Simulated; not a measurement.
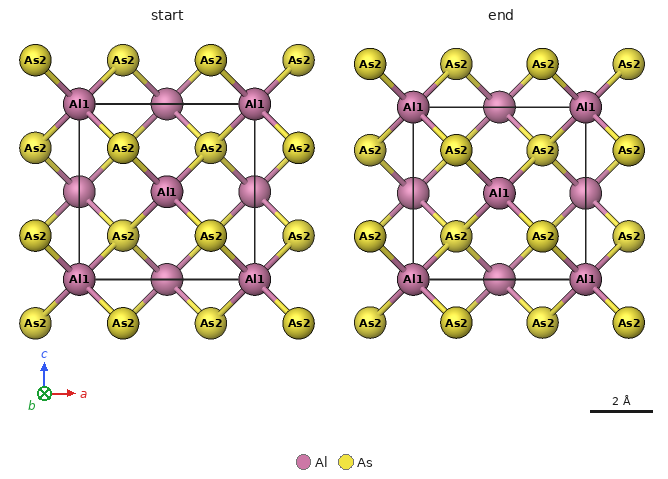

The structure of crystalline AlAs (set up in F-43m) before (left) and after (right) a relaxation, at one scale.

Style: ball-and-stick. Shown: the conventional cell (4 times the calculation's cell), along the b axis. Lengths and directions refer to the drawn axes.

Case: relaxed at 4 GPa.

The calculation used DFT PBE, scalar-relativistic, plane waves, PAW. Set-up: plane-wave cutoff 420 eV; k-point mesh 8 × 8 × 8; occupations fixed; target pressure 4 GPa; no spin polarisation; cell and atoms relaxed; force threshold 0.001 eV/Å; at most 60 steps.

> Summarise the run.

After 2 accepted moves (3 points after the start) the energy has risen by 14.4 meV per atom. With the target pressure of 4 GPa, the enthalpy E + pV changes by −15.8 meV per atom. All forces vanish by symmetry, so only the cell relaxes. Pressure: 0.00 GPa at the start and 3.98 GPa at the end. The SCF was repeated once at an unchanged geometry on a basis and grid sized afresh for the cell, which shifted the energy by 0.2 meV per atom at most. No atom moves by more than 0.005 Å relative to the cell. Cell: a = b = c 5.728 → 5.628 Å (−1.7 %). Volume −5.1 %. Some distances before and after: Al1–As2 2.480 → 2.437 Å. The space group stays F-43m (No. 216).

Time and hardware: the PBE cell relaxation behind this (2 atoms in its input) took 24 s (wall time) on one thread of Intel Xeon at 2.5 GHz (Skylake/Cascade Lake), with a peak memory of 0.34 GiB. Command: `dft run input.yaml --threads 1 --pin off --max-ram 3072MiB --backend cpu --events-out ev --progress --plain --runs-dir out`. The host was shared with other jobs. The program was a development build.
